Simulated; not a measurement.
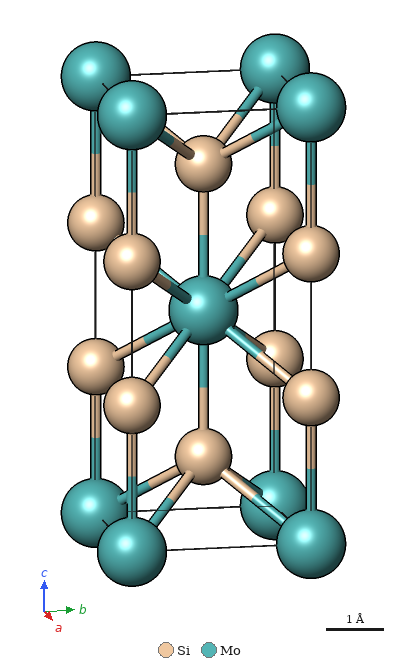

The crystal in a ball-and-stick representation, seen slightly off an axis. The edges of the conventional unit cell are marked.

Si2Mo, space group I4/mmm (No. 139), a = 3.217 Å, b = 3.217 Å, c = 7.873 Å, α = 90.00°, β = 90.00°, γ = 90.00°. Starting structure: a structure as deposited in the Crystallography Open Database. Earlier steps of the study, as a rule a relaxation of our own, may have changed the cell and positions, so they can lie some per cent off the listed ones. It went into a calculation with the program.

This one geometry was computed with an electronic-structure code (DFT, plane waves, PAW) at four levels of theory: LDA, PBE with spin-orbit coupling, PBEsol and r2SCAN.

**Which level gives the highest pressure at this volume, and what does that say about its equilibrium volume?**

Highest: PBE with spin-orbit coupling (0.0 GPa), which points to the largest equilibrium volume. Lowest, with the smallest volume: LDA (-8.2 GPa). Levels within 0.5 GPa of each other can't be told apart.

**How does the band gap change with the level of theory?**

All levels give a metal.

**Collect the results in a table.**

| level | cutoff (eV) | k-mesh of the run's cell | gap (eV) | pressure (GPa) |
| --- | --- | --- | --- | --- |
| LDA | 420 | 14×14×14 | metal | -8.2 |
| PBE with spin-orbit coupling | 420 | 14×14×14 | metal | 0.0 |
| PBEsol | 420 | 14×14×14 | metal | -4.9 |
| r2SCAN | 500 | 14×14×14 | metal | -3.6 |

Gaps are taken on the k-mesh, the band path or extra points of each run.

Wall time of the runs with 3 atoms in the input: LDA single point, 2.2 s; PBEsol single point, 2.2 s; r2SCAN single point, 6.4 s; PBE single point with spin-orbit coupling, 16 s. They ran on 4 threads of Arm Neoverse V2. Launch command: `dft run input.yaml --threads 4 --pin off --max-ram 7168MiB --backend cpu --events-out ev --progress --plain --runs-dir out`. Each time covers all that its run computed. The hosts were shared, so the times are rough. The program was a development build.
